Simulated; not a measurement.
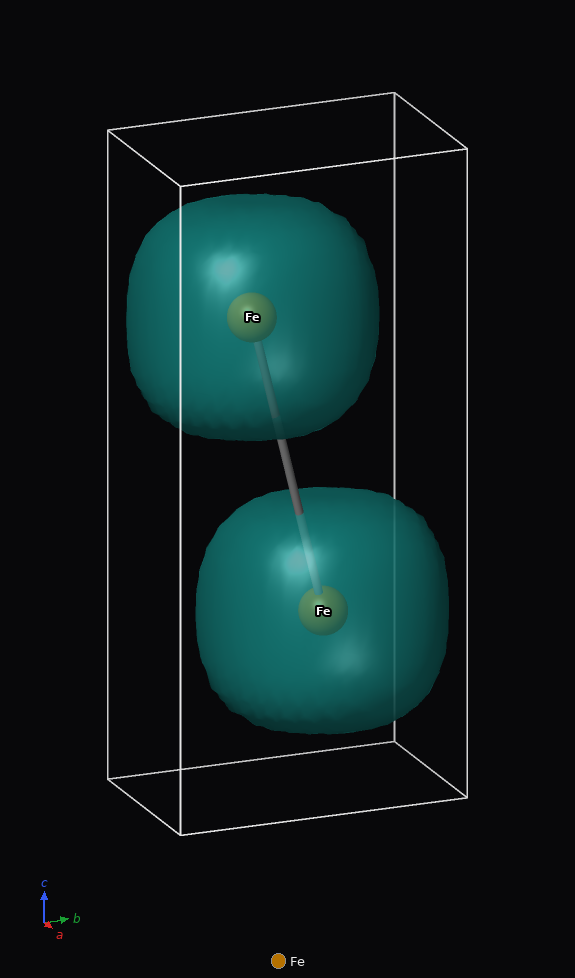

The picture shows: Fe. Isosurface of the spin density at +0.15 e/Å³ (teal), seen slightly off an axis. Sticks mark near contacts.

Space group P6₃/mmc; spin-polarised.

Method: DFT r2SCAN, scalar-relativistic, plane waves, PAW.

Core electrons are frozen (PAW), and the valence fields are smoothed inside the atomic spheres.

```
Fe
1.0
     2.54092    0.00000    0.00000
    -1.27046    2.20050    0.00000
     0.00000    0.00000    4.38406
Fe
2
Direct
  0.33333 0.66667 0.25000
  0.66667 0.33333 0.75000
```

Where is the spin, and how is it ordered?

Answer. The largest spin moments sit on Fe: +2.9 μB (×2) in one cell of 2 atoms: parallel main moments (a ferromagnetic arrangement) in this solution. The cell of the calculation (2 atoms) carries 5.6 μB of net spin moment.

Time and hardware: the r2SCAN cell relaxation behind this (2 atoms in its input) took 57 s on one thread of AMD EPYC 9R45 (Zen 5), with a peak memory of 0.67 GiB. The host was shared, and the program was a development build.
